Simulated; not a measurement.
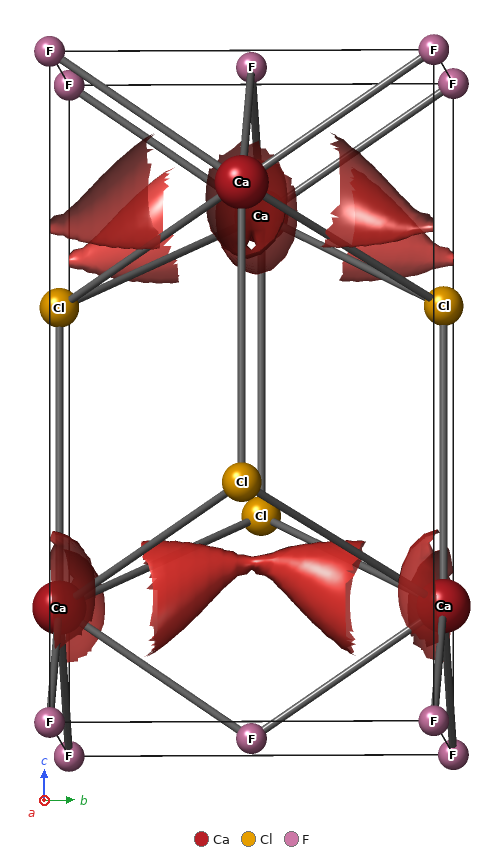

CaClF. Where the extra electron sits when 0.25 electron is added to the 6-atom cell of the calculation (uniform compensating background, atoms fixed); the change of density for each carrier, counted positive where the carrier is: red surfaces at +0.03, none at −0.03 1/Å³, in the conventional cell seen at an oblique angle (the regions close to the nuclei are left out). Cores are masked to 1.0 Å (Ca), 0.7 Å (Cl) and 0.6 Å (F).

Space group P4/nmm; the calculation finds a residual pressure of about −2 GPa at this fixed cell.

The calculation used DFT PBEsol, scalar-relativistic, plane waves, PAW.

In a PAW calculation such maps are meaningful between the atoms, not at the nuclei.

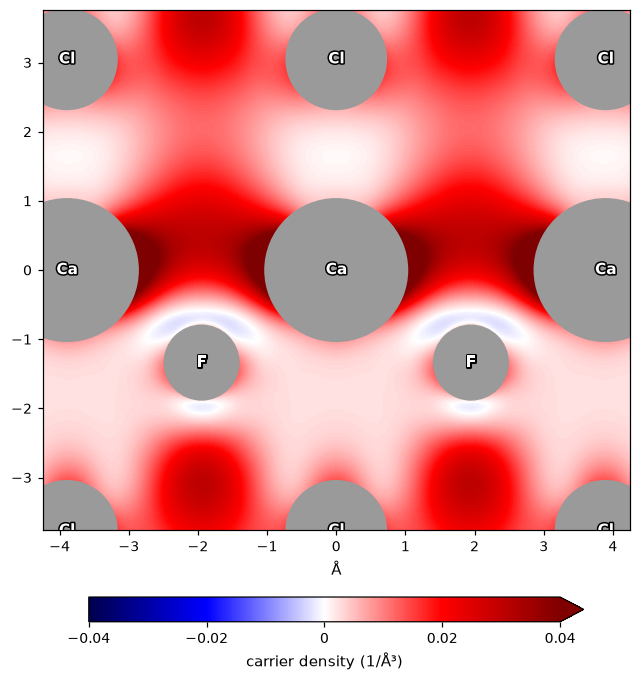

Second picture: a map on the (100) plane of the conventional cell, with grey discs over the atomic cores.

### Describe the change of density.

Summed over atomic cells sized by the Bader volumes, the added electron divides as Cl about 45 %, Ca about 40 % and F about 15 %; the most favoured element is Ca, which fills 25 % of the volume.
Over the whole cell, outside the cores, it is densest at the edge of the masked core of Ca.
The counter-flow of charge adds up to under 0.1 e for each carrier.
These are shares of the net change, screening included; the states that take the carrier can be more concentrated.

Run times: 25 s (electron) and 24 s (base cell), on 2 threads of Arm Neoverse N1, with other jobs on the host.
